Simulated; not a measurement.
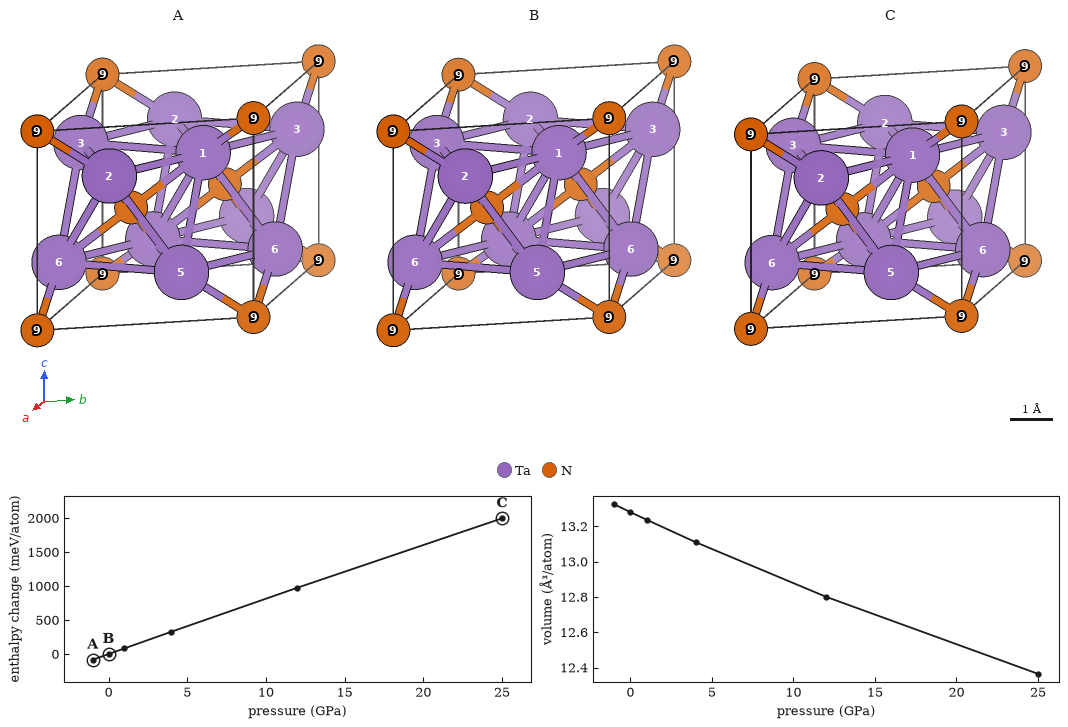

Members of a series of calculations on solid Ta$_{2}$N (set up in P-31m), marked on the first curve. The picture is a ball-and-stick view of the cell of the calculation, seen slightly off an axis.

The calculation used an electronic-structure code, DFT r2SCAN, scalar-relativistic, plane waves, PAW. (plane-wave cutoff 500 eV; k-point mesh 12 × 12 × 8; occupations gaussian; smearing width 0.1 eV; no spin polarisation)

How does the crystal respond to pressure?

The structure is relaxed at several pressures. A (pressure −1.0 GPa): enthalpy change −83.0 meV/atom, volume 13.33 Å³ per atom. B (pressure 0.0 GPa): enthalpy change 0.0 meV/atom, volume 13.28 Å³ per atom. C (pressure 25.0 GPa): enthalpy change 1996 meV/atom, volume 12.36 Å³ per atom. The rest compares A with C. The drawn cell changes as follows: a = b 5.297 → 5.162 Å (−2.6 %), c 4.935 → 4.823 Å (−2.3 %); the volume changes by −7.2 %. Some distances before and after: Ta–Ta 3.059 → 2.978 to 2.996 Å, Ta–Ta 3.007 → 2.927 to 2.931 Å, N–Ta 2.144 → 2.092 Å.

Cost: 6 of the runs behind this (inputs of 9 atoms) took 3.8 to 11 min of wall time each (median 5 min), on 2 threads of Arm Neoverse V1 or Intel Xeon at 2.5 GHz (Skylake/Cascade Lake). Of these: r2SCAN cell relaxation, 11 min. The hosts were shared with other jobs. The program was a development build.
